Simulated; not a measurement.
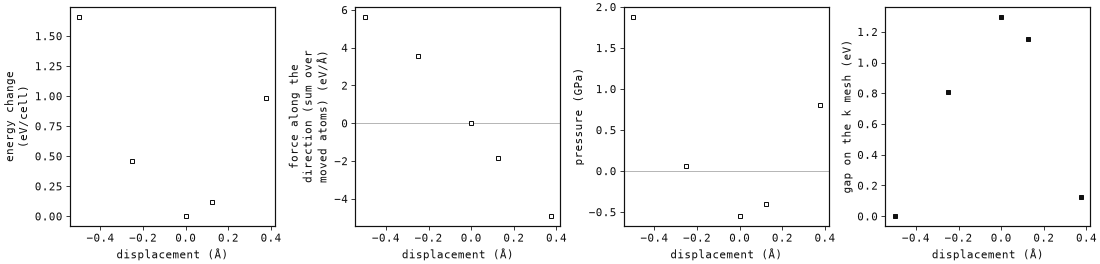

Energy change, force along the direction (sum over moved atoms), pressure and gap on the k mesh against displacement for GaSe, space group R3m (No. 160).

The energy rises on both sides of the starting structure, which is therefore the lowest of these points. The energy change is 1.66 eV/cell at displacement −0.500 Å and 0.99 eV/cell at 0.375 Å; the lowest computed point is at displacement 0.000 Å (0.00 eV/cell), and no other minimum shows among the points. The force along the direction (sum over moved atoms) falls from 5.6 eV/Å at displacement −0.500 Å to −4.9 eV/Å at 0.375 Å, and changes sign near 0.00 Å. The pressure goes from 1.880 GPa at displacement −0.500 Å to 0.806 GPa at 0.375 Å, not monotonically, with a low of −0.552 GPa at 0.000 Å, and changes sign near −0.23 Å and 0.21 Å. The gap on the k mesh is zero at displacement −0.500 Å and open elsewhere, at most 1.298 eV at 0.000 Å.

How it was computed, with an electronic-structure code: all atoms of one element of a crystal moved along a line, all else fixed, by plane-wave density functional theory with PAW datasets, free energies less that of the undisturbed cell, pressure positive in compression; scalar-relativistic. Level: PBEsol, no spin polarisation.

- wave cutoff: 420 eV
- k mesh: 9×9×9
- occupations: Gaussian
- smearing width: 0.05 eV
- k shift: (0, 0, 0) (mesh steps)
- start: as given
- moved element: Ga
- direction: (0, 0, 1) (Cartesian unit vector)

The given structure:
```yaml
crystal:
  lattice:
    - [1.88709, 1.08951, 8.70470]
    - [-1.88709, 1.08951, 8.70470]
    - [0.00000, -2.17902, 8.70470]
  atoms:
    - { symbol: Ga, position: [0.95319, 0.95319, 0.95319] }
    - { symbol: Ga, position: [0.04646, 0.04646, 0.04646] }
    - { symbol: Se, position: [0.24233, 0.24233, 0.24233] }
    - { symbol: Se, position: [0.42403, 0.42403, 0.42403] }
```

Caveats: gap closes along the scan on a mesh chosen for the insulator; odd k mesh can miss points on the zone edge; reference crystal is not relaxed.

Cost: 5 of the runs behind this (PBEsol single point; inputs of 4 atoms) took 29 to 34 s of wall time each (median 31 s), on one thread (processor not recorded). Launch command: `dft run input.yaml --threads 1 --pin off --max-ram 1228MiB --backend cpu --events-out ev --progress --plain --runs-dir out`. The program was a development build.
